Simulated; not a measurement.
Consider this structure.

```xyz
6
Lattice="2.8623 0.0000 0.0000 -1.4312 2.4789 0.0000 0.0000 0.0000 15.5225" Properties=species:S:1:pos:R:3 pbc="T T T"
Al    1.4312    0.8263    9.6798
Al    0.0000    1.6526    5.8427
Al    0.0000    0.0000   12.0169
Al    1.4312    0.8263    1.1685
Al    0.0000    1.6526   14.3540
Al    0.0000    0.0000    3.5056
```

Q: Before looking at a picture, describe the arrangement of atoms.

A: The element is aluminium. The lattice is primitive hexagonal and the space group P-3m1 (No. 164). The cell holds six atoms. Al takes three kinds of site: 2d with nine Al at 2.86 Å; 2c with twelve Al in a cuboctahedral arrangement at 2.86 Å; 2d with twelve Al in a cuboctahedral arrangement at 2.86 Å. The bonds build Al layers parallel to (001).

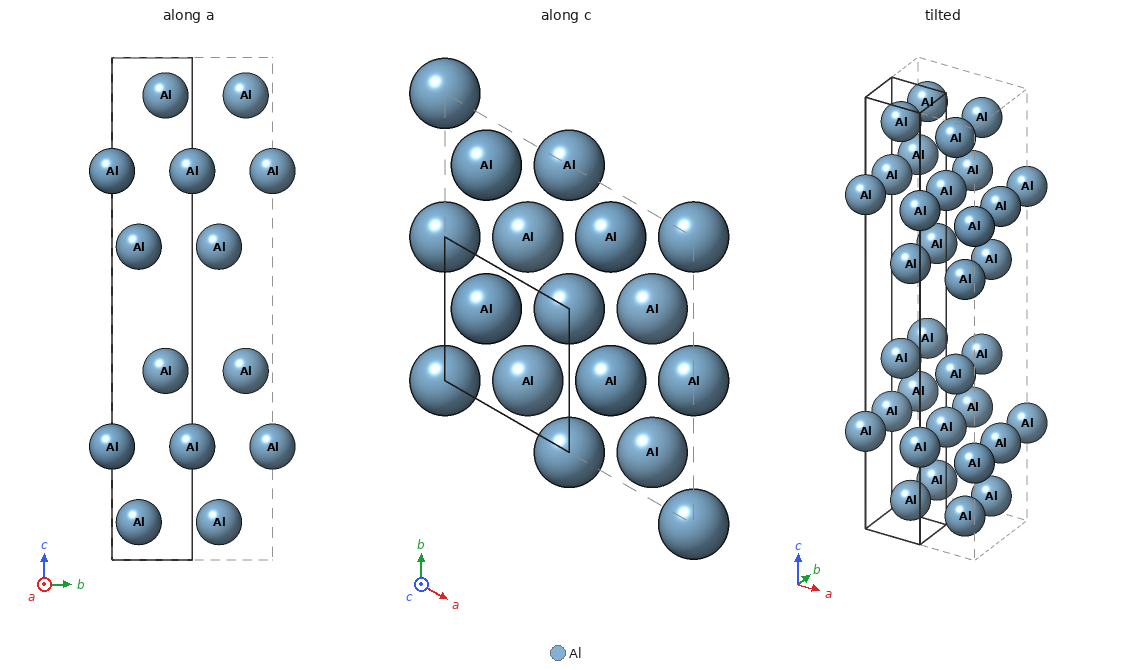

The crystal in a spheres-only representation, seen along the a axis, along the c axis and slightly off an axis. Shown are 2×2×1 repeats of the conventional unit cell, one of them outlined in solid lines.

Provenance: a structure as deposited in the Crystallography Open Database. The cell was then strained or its atoms displaced on purpose. An electronic-structure calculation with the program was run on it.

Cost: the PBEsol single point behind this (6 atoms in its input) took 4.9 s of wall time on 2 threads of Intel Xeon 6975P-C (Granite Rapids), with a peak memory of 0.55 GiB. The command was `dft run input.yaml --threads 2 --pin off --max-ram 5120MiB --backend cpu --events-out ev --progress --plain --runs-dir out`. The host was shared, so the time is rough. The program was a development build.
